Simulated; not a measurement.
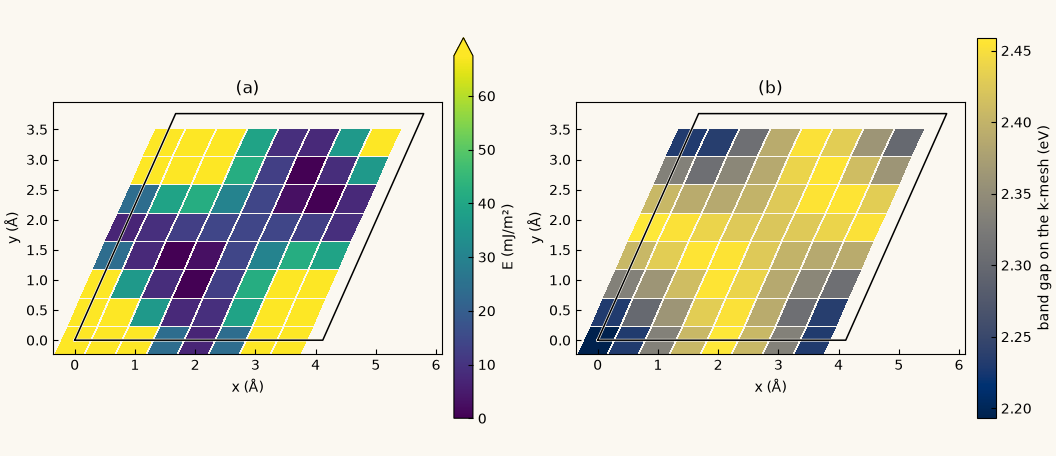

A bilayer of two HgBr₂ sheets, the upper one turned by 180 degrees about the normal (6 atoms in the cell). The upper layer of a bilayer is slid over the lower one; relaxed at each slide: nothing; the origin of the map has Br4 above Br3; the distance between the facing planes is held at 3.23 Å. Places are given modulo a cell vector. The map is drawn in real space over the plane of the slide. Grid: 8 × 8 points; 21 points were computed and 43 follow by symmetry. Energies: mJ/m², counted from the lowest grid point. At a held distance the lowest stacking need not be the one that binds best once the distance relaxes. Theory: DFT PBE+D3(BJ), scalar-relativistic, plane waves, PAW. Settings: cutoff 420 eV, k-mesh 7×7×1, gaussian smearing 0.05 eV, no spin polarisation.

Panel (a) is the energy and panel (b) the computed band gap on the k-mesh on the same grid.

In the figure: one coloured cell a grid point, the outline of one cell of the plane, one colour for all values above the top of the scale.

How does the band gap on the k-mesh vary over the map, and what is it at the lowest grid point?

Answer. It runs from 2.19 eV at (0/8, 0/8) of the cell vectors to 2.46 eV at (0/8, 4/8) of the cell vectors. At the lowest grid point, (2/8, 3/8) of the cell vectors, it is 2.46 eV.

| second ↓, first → | 0/8 | 1/8 | 2/8 | 3/8 | 4/8 | 5/8 | 6/8 | 7/8 |
| --- | --- | --- | --- | --- | --- | --- | --- | --- |
| 7/8 | 2.23 | 2.24 | 2.31 | 2.39 | 2.45 | 2.43 | 2.36 | 2.30 |
| 6/8 | 2.33 | 2.31 | 2.34 | 2.39 | 2.44 | 2.46 | 2.41 | 2.36 |
| 5/8 | 2.40 | 2.39 | 2.39 | 2.40 | 2.43 | 2.45 | 2.46 | 2.43 |
| 4/8 | 2.46 | 2.45 | 2.44 | 2.43 | 2.42 | 2.43 | 2.44 | 2.45 |
| 3/8 | 2.40 | 2.43 | 2.46 | 2.45 | 2.43 | 2.40 | 2.39 | 2.39 |
| 2/8 | 2.33 | 2.36 | 2.41 | 2.46 | 2.44 | 2.39 | 2.34 | 2.31 |
| 1/8 | 2.23 | 2.30 | 2.36 | 2.43 | 2.45 | 2.39 | 2.31 | 2.24 |
| 0/8 | 2.19 | 2.23 | 2.33 | 2.40 | 2.46 | 2.40 | 2.33 | 2.23 |

Cost: the run behind this (6 atoms in its input) took 14 min of wall time on one thread of Arm Neoverse V1. The command was `dft run input.yaml --threads 1 --pin off --max-ram 3072MiB --backend cpu --events-out ev --progress --plain --runs-dir out`. The host was shared, so the time is rough. The program was a development build.
